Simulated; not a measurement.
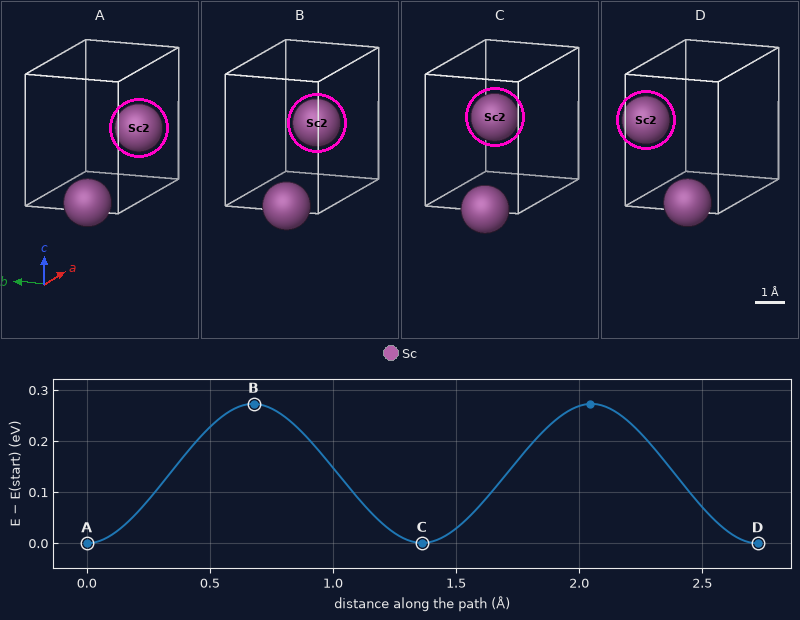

A nudged-elastic-band calculation for a 2-atom cell of Sc (set up in P6_3/mmc). Images are numbered from 0 (start) to 4 (end). Frames A to D are images 0, 1, 2, 4. The picture is a spheres-only view of the simulation cell (origin moved), seen from a free direction. The moving atom is ringed, with any periodic copies.

The calculation used DFT, LDA, PAW with the program's default frozen-core files, scalar-relativistic. Set-up: plane-wave cutoff 420 eV; k-point mesh 8 × 8 × 4; Fermi-Dirac smearing 0.05 eV; 3 movable images; climbing image.

**Read off the barrier and say what moves.**

The barrier is about 0.273 eV in both directions, with image 1 at the top; the ends have the same energy. The profile has 2 maxima (images 1, 3) with a dip at image 2 (0.001 eV), so the process runs in steps. The path has more than one stage, and so few images may leave a stage unresolved. A Sc atom travels furthest, 3.31 Å from end to end, along +b, on a path that bends up to 0.49 Å away from the straight line. At the highest image its nearest neighbour (Sc) is 3.11 Å away, against 3.26 Å at the start, and the surrounding atoms stand up to 0.24 Å off the mean of their end positions. The band converged in 6 iterations. The largest component of the band force went from 0.84 to 0.042 eV/Å. The climbing image converged on the top of the path.

The run behind this (2 atoms in its input) needed 2 min (wall time) on 4 threads of Arm Neoverse V1, with a peak memory of 0.86 GiB. The command was `dft run input.yaml --threads 4 --pin off --max-ram 4096MiB --backend cpu --events-out ev --progress --plain --runs-dir out`. The host was shared with other jobs. The program was a development build.
